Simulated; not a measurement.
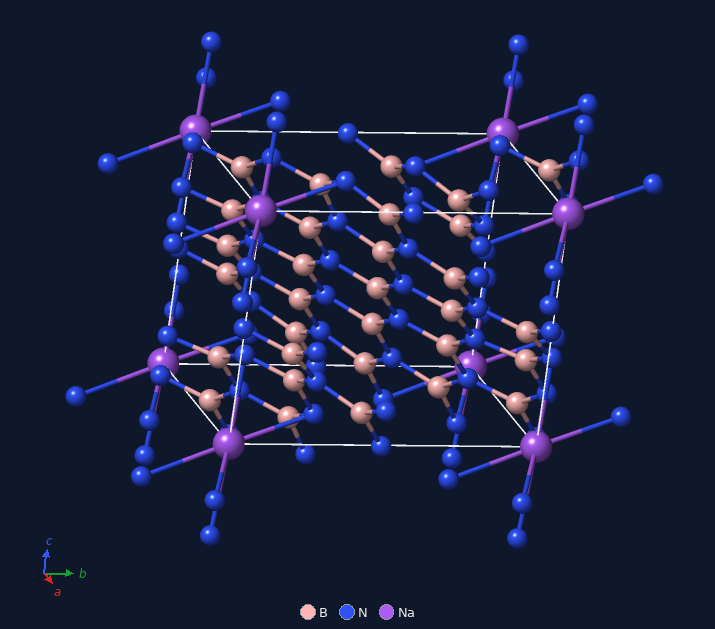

Ball-and-stick representation of a periodic structure, projected slightly off an axis. The simulation cell is drawn as a box. Some atoms of the next cells are drawn as well.

Edges and angles: a = 7.95 Å, b = 8.34 Å, c = 8.34 Å, α = 73.93°, β = 62.09°, γ = 62.09°.

Bond cut-offs: B–N up to 1.80 Å, N–Na up to 3.08 Å (cut-off distances).

The composition is NaB24N24.

**Give the coordination environment of B.**

Each B has three N in a trigonal planar arrangement at about 1.4 Å.

**How is the structure connected?**

With all bonds counted the structure is a three-dimensional framework. Leaving out the bonds to Na, what remains is BN layers parallel to (1-1-1).

Its origin is a structure listed in the Materials Project, repeated into a supercell with a point defect put in. The atoms were relaxed in a fixed cell with DFT PBE+D3(BJ), scalar-relativistic, plane waves, PAW.

The PBE+D3(BJ) relaxation behind this (49 atoms in its input) needed 7 min on 4 threads of Arm Neoverse V1, with a peak memory of 1.7 GiB. The host was shared, so the time is rough. The program was a development build.
